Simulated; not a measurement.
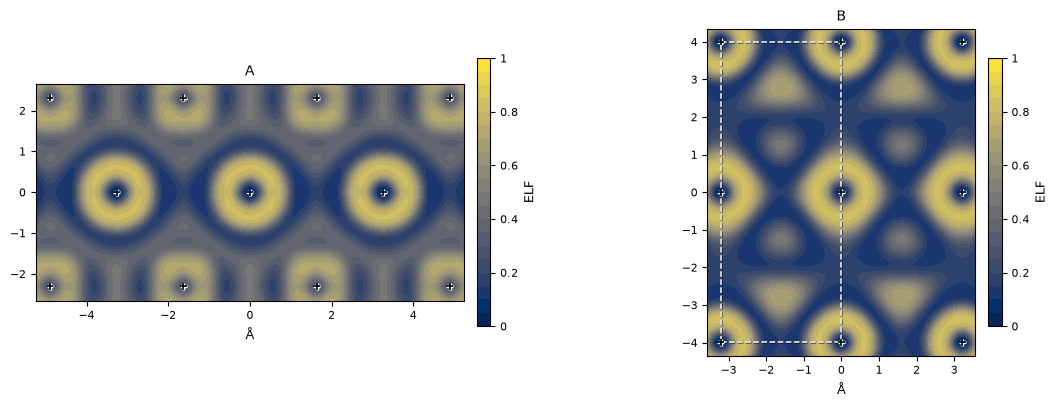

The ELF of 2 systems, each on a plane through atoms (crosses mark nuclei in the plane).

Computed with DFT, LDA, PAW with the program's default frozen-core files, scalar-relativistic.

System 1: ZrN, the (010) plane of the conventional cell. Space group R-3m; changed on purpose from its base cell (equal xy, yz and zx shear strains of +1 %, PAW files); computed pressure about −8 GPa in this cell; computed without spin polarisation.

```
CELL_PARAMETERS angstrom
2.27281 0.00000 -2.27281
-2.27281 2.27281 0.00000
4.61414 4.61414 4.61414
ATOMIC_POSITIONS crystal
Zr 0.00000 0.00000 0.00000
Zr 0.66667 0.33333 0.33333
Zr 0.33333 0.66667 0.66667
N 0.33333 0.66667 0.16667
N 0.00000 0.00000 0.50000
N 0.66667 0.33333 0.83333
```

System 2: ZrOs, the (11̄0) plane of the conventional cell. Space group Pm-3m; computed pressure about −7 GPa in this cell; computed without spin polarisation.

**Which map belongs to which system?**

Panel A is system 2, ZrOs: the plane holds Zr and Os. Zr–Os (2.83 Å): the ELF is about 0.30 at the midpoint: no shared electron pair shows on this line. Panel B is system 1, ZrN: the plane holds Zr and N. Zr–Zr (3.21 Å): the ELF is about 0.15 at the midpoint: no shared electron pair shows on this line.

Cost: of two timed runs behind this (inputs of 2 atoms), the shorter took 2.7 s of wall time and the longer 16 s, on one thread of Intel Xeon Platinum 8488C (Sapphire Rapids). Launch command: `dft run input.yaml --threads 1 --pin off --max-ram 3072MiB --backend cpu --events-out ev --progress --plain --runs-dir out`. The hosts were shared, and the program was a development build.
